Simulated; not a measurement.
## Geometry relaxation of GaCo (part 2 of 2)

GaCo (Pm-3m, 8 atoms in the cell); DFT PBE, scalar-relativistic, plane waves, PAW, spin-polarised; cutoff 420 eV, 8×8×8 k-mesh, Gaussian smearing of 0.1 eV, collinear spins. The structure derives from a Materials Project entry. It belongs to a series of runs on one base structure; here: 0 of 4 Co sites taken by Mg, cell and atoms relaxed.

Geometry of the input (Å; fractional positions):
```
-2.8814  2.8814  2.8814
2.8814  -2.8814  2.8814
2.8814  2.8814  -2.8814
Ga 0.5000  0.5000  0.5000
Ga 0.0000  0.0000  0.5000
Ga -0.0000  0.5000  0.0000
Ga 0.5000  -0.0000  -0.0000
Co 0.0000  0.5000  0.5000
Co 0.5000  0.0000  0.5000
Co 0.5000  0.5000  0.0000
Co 0.0000  0.0000  0.0000
```

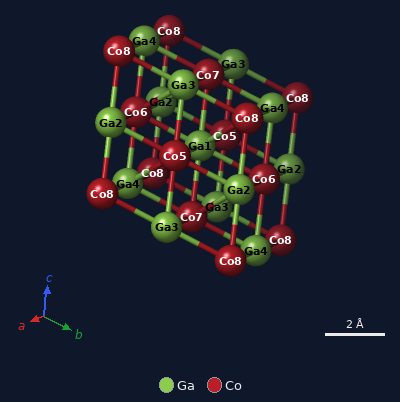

**Figure 1.** The geometry at step 1 of the log (ball-and-stick view of the cell of the calculation, seen slightly off an axis; atoms are numbered from 1 in the order of the input).

## The program's output, continued
```
relax step   2: F+E_penalty+E_count = -35638.72850868 eV  Δ(F+E_penalty+E_count) = +4.633e-6 eV  max|allowed force component| = 4.872e-29 eV/Å  Δτ_max = 0.0000 Å  P = +0.056 GPa  Ω = 95.754 Å³  energy of the carried Pulay correction = -4.634e-5 eV  (9 SCF iters, dr2 threshold 6.91e-8 eV, accepted)
Initial wavefunctions: pseudopotential atomic-orbital guess (no wavefunctions were taken with the density)
iter 1 solved again at ethr=1.45e-8 eV; its pass at ethr=3.10e-3 eV (dr2=1.73e-5 eV) is discarded
SCF iter   1: F=—  HF=-35638.728532 eV  |F-HF|=—  |Δ(HF+E_count)|=         —  Δρ=1.79e-6 (↑1.11e-6 ↓1.79e-6)  dr2=1.47e-9  dr2_m=1.57e-9  M=0.599 μB ∫|m|=0.743 μB  β_m=0.65  ethr=1.45e-8  ⟨swp⟩=3.9  Hψ=30223  notcnv=0
preconditioner: auto → Kerker (q_TF=auto, 2.501 Å⁻¹)  [metal: Δε(μ)=0.002 eV  Ē_g=14.851 eV  σ=0.100 eV  W_gap=0.01  n_scr=18 (ndim 8)  ℏωp=35.6 eV  f_vac=0.000  D(μ)=6.29/eV (n_scr^D=54)]
spin=Collinear: Kerker preconditioning applied to the charge; magnetization (m = ρ↑ − ρ↓) channel mixes plain (no charge-response kernel on spin).
SCF iter   2: F=—  HF=-35638.728522 eV  |F-HF|=—  |Δ(HF+E_count)|=   9.75e-6  Δρ=1.22e-6 (↑1.22e-6 ↓1.09e-6)  dr2=2.50e-10  dr2_m=1.07e-9  M=0.599 μB ∫|m|=0.743 μB  β_m=0.65  ethr=1.23e-12  ⟨swp⟩=3.1  Hψ=10401  notcnv=0
SCF iter   3: F=—  HF=-35638.728522 eV  |F-HF|=—  |Δ(HF+E_count)|=  2.11e-10  Δρ=1.12e-6 (↑3.94e-7 ↓1.12e-6)  dr2=5.31e-10  dr2_m=4.87e-10  M=0.599 μB ∫|m|=0.742 μB  β_m=0.82  ethr=1.00e-12  ⟨swp⟩=2.5  Hψ=7645  notcnv=0
SCF iter   4: F=—  HF=-35638.728522 eV  |F-HF|=—  |Δ(HF+E_count)|=  5.82e-11  Δρ=5.54e-7 (↑5.54e-7 ↓2.83e-7)  dr2=3.13e-10  dr2_m=2.02e-11  M=0.599 μB ∫|m|=0.742 μB  β_m=0.80  ethr=1.00e-12  ⟨swp⟩=2.0  Hψ=7067  notcnv=0
SCF iter   5: F=—  HF=-35638.728522 eV  |F-HF|=—  |Δ(HF+E_count)|=  3.64e-11  Δρ=3.35e-7 (↑3.35e-7 ↓9.24e-8)  dr2=1.09e-10  dr2_m=1.49e-11  M=0.599 μB ∫|m|=0.742 μB  β_m=0.90  ethr=1.00e-12  ⟨swp⟩=1.0  Hψ=4640  notcnv=0
SCF iter   6: F=-35638.728522 eV  HF=-35638.728522 eV  |F-HF|=5.75e-10  |Δ(HF+E_count)|=  1.16e-10  Δρ=4.59e-7 (↑4.59e-7 ↓4.36e-7)  dr2=5.84e-10  dr2_m=1.34e-13  M=0.599 μB ∫|m|=0.742 μB  ethr=1.00e-12  ⟨swp⟩=4.6  Hψ=19489  notcnv=0
the starting moments were not kept: the SCF closed with an absolute magnetisation of 7.4e-1 μB, where they sum to 12 μB in size (4 sites). That is at most 0.1 of that sum.
SCF 3 converged in 6 iterations: F = -35638.728522 eV  dr2 = 5.84e-10
relax step   3: F+E_penalty+E_count = -35638.72852230 eV  Δ(F+E_penalty+E_count) = -1.362e-5 eV  max|allowed force component| = 3.011e-29 eV/Å  Δτ_max = 0.0000 Å  P = +0.057 GPa  Ω = 95.754 Å³  stress off target by 5.70e-2 GPa  SCF on the basis re-selected at this cell (its energy is not comparable with the rows above)  (6 SCF iters)
basis re-selected at this cell: Δ(F+E_penalty+E_count) = -1.362e-5 eV, ΔP = +0.000 GPa vs the last step (what re-selecting the basis moved, of the pressure what is left beyond the Pulay correction that the steps carried, after the strain that the cell walked since its last selection, with what the two solves' SCF thresholds leave and, on support functions, any second-order correction that the steps lacked; it is no measure of the basis error at this ecutwfc). This SCF's stress stands 5.70e-2 GPa from its target on what of the cell is left free (relax.cell.stress_tol is 1.50e-1 GPa) and its largest allowed force component is 3.01e-29 eV/Å (relax.f_tol is 1.50e-2 eV/Å): within both
SCF converged after 6 iterations
Magnetization: 0.5987 μB (60.2994 up, 59.7006 down)
Absolute magnetization: 0.7423 μB (∫|ρ↑−ρ↓|, with the PAW one-centre terms)
Spin contamination: 0.0148 ħ² per cell (⟨S²⟩ above its minimum at these occupations)
Per-site moments (μB) at R_I (Å): [(-0.005471068940519272, 1.0295646327660324), (-0.005471068940519198, 1.0295646327660324), (-0.005471068940519427, 1.0295646327660324), (-0.005471068940519273, 1.0295646327660324), (0.16698871907837362, 1.0295646327660324), (0.16698871907837384, 1.0295646327660324), (0.16698871907837368, 1.0295646327660324), (0.16698871907837406, 1.0295646327660324)]
Free energy (F): -35638.728522 eV
Harris-Foulkes:  -35638.728522 eV  (|F-HF|=5.75e-10)
Internal energy: -35638.697092 eV  (E = F + TS)
E sigma→0 (E₀):  -35638.712807 eV
Entropy (-TS):   -0.031431 eV (-3.929 meV/atom)
Fermi energy:    16.809307 eV
--- Per-component energies (eV) ---
  E_band       = -874.475430
  E_kinetic    = 2293.080224
  E_local      = -17970.056286  (includes V_loc(G=0)·N_el)
  E_nonlocal   = 3538.702852
  E_hartree    = 7976.391097
  E_xc         = -915.503885
  E_vxc        = -1057.618497  (∫ρ·V_xc dr)
  E_paw        = -14034.008529  (= ΣΔE_a)
  E_vpaw       = -3631.369310  (= ΣTr[D̂ρ^β])
  E_aug_tail   = -0.000087  (compensation charges beyond the density's cutoff)
  E_ewald      = -16527.302477
  E_smearing   = -0.031431  (= −TS)
  E_closure    = 0.000000  (closes the sum)
  Σ components = -35638.728522   (vs F -35638.728522, Δ=0.00e0)
--- Forces (eV/Å), atoms counted from 1 ---
  atom   1  Ga     0.00000000     0.00000000     0.00000000
  atom   2  Ga     0.00000000     0.00000000     0.00000000
  atom   3  Ga     0.00000000     0.00000000     0.00000000
  atom   4  Ga     0.00000000     0.00000000     0.00000000
  atom   5  Co     0.00000000    -0.00000000     0.00000000
  atom   6  Co     0.00000000    -0.00000000     0.00000000
  atom   7  Co     0.00000000    -0.00000000     0.00000000
  atom   8  Co     0.00000000    -0.00000000     0.00000000
  max |Σ_I F_I| component: 2.11e-28 eV/Å
--- Stress (GPa, compression-positive) ---
        0.056971      -0.000000      -0.000000
       -0.000000       0.056971       0.000000
        0.000000       0.000000       0.056971
  P = ⅓ Tr σ = 0.0570 GPa (0.570 kbar)
--- Band table (eV; the first three rows and the last of 58) ---
  k-point 0 ↑: bands = ["-77.9344", "-77.9292", "-77.9292", "-77.9292", "-41.2742", "-41.2742", "-41.2742", "-41.2742", "-41.2742", "-41.2742", "-41.2406", "-41.2406", "-41.2406", "-41.2345", "-41.2345", "-41.2345", "1.6765", "1.6765", "1.6898", "1.6898", "1.6898", "1.8220", "1.8220", "1.8220", "1.9083", "1.9083", "1.9083", "1.9083", "1.9083", "1.9083", "2.0206", "2.0206", "2.0206", "2.1768", "2.1768", "2.1768", "4.7565", "10.7934", "10.7934", "10.7934", "13.6936", "13.6936", "13.6936", "13.6936", "13.6936", "13.6936", "14.1814", "14.1814", "14.2727", "14.2727", "14.2727", "15.5647", "15.5647", "15.5647", "15.5647", "15.5647", "15.5647", "16.0504", "16.0504", "16.0504", "16.4534", "16.4534", "16.4534", "19.0393", "19.0393", "19.0393", "19.8997", "19.8997", "19.8997", "21.9876", "21.9876", "21.9876", "27.7513", "27.7513", "28.3214", "28.3214", "28.3214", "29.2131", "31.9070", "31.9070"]
  k-point 1 ↑: bands = ["-77.9342", "-77.9294", "-77.9292", "-77.9292", "-41.2742", "-41.2742", "-41.2730", "-41.2729", "-41.2727", "-41.2727", "-41.2420", "-41.2419", "-41.2404", "-41.2360", "-41.2360", "-41.2347", "1.6847", "1.6933", "1.7007", "1.7007", "1.7061", "1.8189", "1.8341", "1.8341", "1.9030", "1.9030", "1.9076", "1.9076", "1.9126", "1.9149", "2.0128", "2.0164", "2.0188", "2.1550", "2.1661", "2.1661", "4.9037", "10.4706", "10.6988", "10.6988", "13.2128", "13.2409", "13.2409", "13.7300", "13.7478", "13.7478", "14.1715", "14.1878", "14.5428", "14.5428", "14.6615", "15.5428", "15.5821", "15.6845", "15.6845", "15.6879", "15.6879", "15.9475", "15.9733", "16.0309", "16.5143", "16.5143", "16.5532", "19.1821", "19.1821", "19.2246", "20.1563", "20.1563", "20.4704", "21.4697", "21.5640", "22.2460", "27.6529", "27.6529", "27.9514", "28.1955", "28.4990", "29.8679", "30.9266", "30.9266"]
  k-point 2 ↑: bands = ["-77.9336", "-77.9300", "-77.9292", "-77.9292", "-41.2743", "-41.2743", "-41.2696", "-41.2693", "-41.2684", "-41.2684", "-41.2458", "-41.2455", "-41.2403", "-41.2403", "-41.2397", "-41.2354", "1.7066", "1.7303", "1.7303", "1.7418", "1.7508", "1.8093", "1.8673", "1.8673", "1.8872", "1.8872", "1.9060", "1.9060", "1.9251", "1.9330", "1.9877", "2.0045", "2.0127", "2.0945", "2.1365", "2.1365", "5.3443", "9.4975", "10.4960", "10.4960", "12.6438", "12.6438", "13.0534", "13.8212", "13.8468", "13.8468", "14.1421", "14.1907", "14.8080", "14.8080", "14.8879", "15.4953", "15.6323", "15.6478", "15.7628", "15.7628", "15.7949", "15.9616", "15.9616", "15.9757", "16.7226", "16.7226", "16.8666", "19.3596", "19.6685", "19.6685", "20.3824", "20.7615", "20.9840", "20.9840", "22.2717", "22.9602", "25.9524", "25.9524", "27.6269", "28.2039", "28.7867", "28.7867", "30.2798", "30.4989"]
  k-point 28 ↓: bands = ["-77.7318", "-77.7318", "-77.7318", "-77.7266", "-41.0833", "-41.0833", "-41.0833", "-41.0757", "-41.0757", "-41.0757", "-41.0423", "-41.0423", "-41.0423", "-41.0423", "-41.0423", "-41.0423", "1.7285", "1.7285", "1.7285", "1.7594", "1.7594", "1.7594", "1.9207", "1.9207", "1.9207", "1.9207", "1.9207", "1.9207", "1.9253", "1.9253", "1.9253", "2.0411", "2.0411", "2.0411", "2.1814", "2.1814", "8.8611", "8.8611", "8.8611", "9.9568", "9.9568", "9.9568", "12.7655", "12.7655", "12.7655", "14.6315", "14.6315", "14.6315", "15.1300", "15.1300", "15.1300", "15.1300", "15.1300", "15.1300", "16.1594", "16.1594", "16.1594", "16.7780", "16.7780", "17.0756", "17.0756", "17.0756", "17.4416", "20.6250", "20.6250", "20.6250", "21.6221", "21.6221", "21.6221", "25.3893", "27.4168", "27.4168", "27.4168", "27.4168", "27.4168", "27.4168", "28.3092", "28.3092", "28.3092", "29.3108"]
--- Relaxed structure (2 steps of the walk, 2 accepted, 1 SCFs on fresh bases) ---
  F+E_penalty+E_count = -35638.72852230 eV   max|allowed force component| = 3.011e-29 eV/Å   (the final SCF, on the basis selected at the relaxed cell)
  cell:  # Å, volume = 95.7540 Å³
    - [-2.8820335412149674, 2.8820335412149674, 2.8820335412149674]
    - [2.8820335412149674, -2.8820335412149674, 2.8820335412149674]
    - [2.8820335412149674, 2.8820335412149674, -2.8820335412149674]
  atoms:
    - { symbol: Ga, position: [0.5, 0.5, 0.5] }
    - { symbol: Ga, position: [0.0, 0.0, 0.5] }
    - { symbol: Ga, position: [0.0, 0.5, 0.0] }
    - { symbol: Ga, position: [0.5, 0.0, 0.0] }
    - { symbol: Co, position: [-2.3037798288999605e-35, 0.5, 0.5] }
    - { symbol: Co, position: [0.5, -2.7789381249269353e-35, 0.5] }
    - { symbol: Co, position: [0.5, 0.5, -2.3207590764082451e-35] }
    - { symbol: Co, position: [-1.5808265521174554e-38, 4.2665318772202286e-38, 3.6376008833670474e-38] }
--- Löwdin populations: 8 sites ---
  site symbol       q [e]    m [muB]
     0     Ga     13.3884    -0.0099
     1     Ga     13.3884    -0.0099
     2     Ga     13.3884    -0.0099
     3     Ga     13.3884    -0.0099
     4     Co     16.4847     0.1639
     5     Co     16.4847     0.1639
     6     Co     16.4847     0.1639
     7     Co     16.4847     0.1639
  spilling = 0.004229 (of n_electrons = 120.000000)
```

## Trajectory as extended XYZ (Å, eV, eV/Å), 3 frames, from step=1 to step=3
```
8
Lattice="-2.8814 2.8814 2.8814 2.8814 -2.8814 2.8814 2.8814 2.8814 -2.8814" Properties=species:S:1:pos:R:3:forces:R:3 step=1 energy=-35638.72851 pressure_GPa=0.17
Ga    1.4407    1.4407    1.4407    0.0000   0.0000   0.0000
Ga    1.4407    1.4407   -1.4407    0.0000   0.0000   0.0000
Ga    1.4407   -1.4407    1.4407    0.0000   0.0000   0.0000
Ga   -1.4407    1.4407    1.4407    0.0000   0.0000   0.0000
Co    2.8814    0.0000    0.0000    0.0000   0.0000   0.0000
Co    0.0000    2.8814    0.0000    0.0000   0.0000   0.0000
Co    0.0000    0.0000    2.8814    0.0000   0.0000   0.0000
Co    0.0000    0.0000    0.0000    0.0000   0.0000   0.0000
8
Lattice="-2.8820 2.8820 2.8820 2.8820 -2.8820 2.8820 2.8820 2.8820 -2.8820" Properties=species:S:1:pos:R:3:forces:R:3 step=2 energy=-35638.72851 pressure_GPa=0.06
Ga    1.4410    1.4410    1.4410    0.0000   0.0000   0.0000
Ga    1.4410    1.4410   -1.4410    0.0000   0.0000   0.0000
Ga    1.4410   -1.4410    1.4410    0.0000   0.0000   0.0000
Ga   -1.4410    1.4410    1.4410    0.0000   0.0000   0.0000
Co    2.8820    0.0000    0.0000    0.0000   0.0000   0.0000
Co    0.0000    2.8820    0.0000    0.0000   0.0000   0.0000
Co    0.0000    0.0000    2.8820    0.0000   0.0000   0.0000
Co    0.0000    0.0000    0.0000    0.0000   0.0000   0.0000
8
Lattice="-2.8820 2.8820 2.8820 2.8820 -2.8820 2.8820 2.8820 2.8820 -2.8820" Properties=species:S:1:pos:R:3:forces:R:3 step=3 energy=-35638.72852 pressure_GPa=0.06
Ga    1.4410    1.4410    1.4410    0.0000   0.0000   0.0000
Ga    1.4410    1.4410   -1.4410    0.0000   0.0000   0.0000
Ga    1.4410   -1.4410    1.4410    0.0000   0.0000   0.0000
Ga   -1.4410    1.4410    1.4410    0.0000   0.0000   0.0000
Co    2.8820    0.0000    0.0000    0.0000   0.0000   0.0000
Co    0.0000    2.8820    0.0000    0.0000   0.0000   0.0000
Co    0.0000    0.0000    2.8820    0.0000   0.0000   0.0000
Co    0.0000    0.0000    0.0000    0.0000   0.0000   0.0000
```

## Key numbers

```tsv
quantity	value
outcome	converged
space group (tolerance 0.01 Å)	Pm-3m (221)
electrons treated	120
free energy	−35638.7285 eV
Fermi energy	16.809 eV
gap on the k-point mesh	none (metallic)
net moment of the cell	0.60 μB
integrated absolute moment	0.74 μB
pressure	0.06 GPa
final volume	95.75 Å³
largest force (length of the vector) at the end	under 0.001 eV/Å
final cell	a = 4.992 Å, b = 4.992 Å, c = 4.992 Å, α = 109.47°, β = 109.47°, γ = 109.47°
hardware	1 thread of Intel Xeon (Granite Rapids), 96 GiB of memory available, shared host
wall time	64 s
peak memory	0.7 GiB
```

## Notes

The program warns: starting moments were lost or changed.
